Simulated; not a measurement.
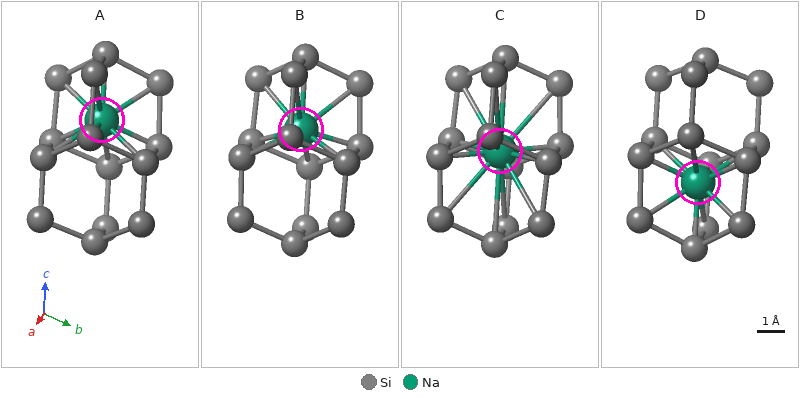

4 geometries from a converged minimum-energy path of a defect cell of composition NaSi$_{32}$ (cell charge +1) (33 atoms in the cell), shuffled. The picture is a ball-and-stick view of the atoms within 4.2 Å of the middle of the path, seen slightly off an axis. The moving atom is ringed, with any periodic copies. Bonds to atoms that aren't drawn are left out.

Computed with DFT LDA, scalar-relativistic, plane waves, PAW. Run with plane-wave cutoff 420 eV; k-point mesh 2 × 2 × 2; Gaussian smearing 0.02 eV; 5 movable images; climbing image.

One of them is the converged climbing image. Which?

Answer. C. In order along the path, whose images run from 0 to 6: D (image 0, 0.00 eV), C (image 3, +1.22 eV), B (image 5, +0.30 eV), A (image 6, 0.00 eV). The Na atom travels furthest, 2.34 Å from end to end, along +c, on a straight line. At the highest image its nearest neighbour (Si) is 2.42 Å away, against 2.48 Å at the start, and the surrounding atoms stand up to 0.10 Å off the mean of their end positions.

Limits of the set-up: the cell is charged, on a uniform background, and energies carry no finite-size correction.

The run took 2.1 min on 8 threads of Intel(R) Xeon(R) Platinum 8259CL CPU @ 2.50GHz (Skylake/Cascade Lake) (shared host), peak memory 3 GiB.
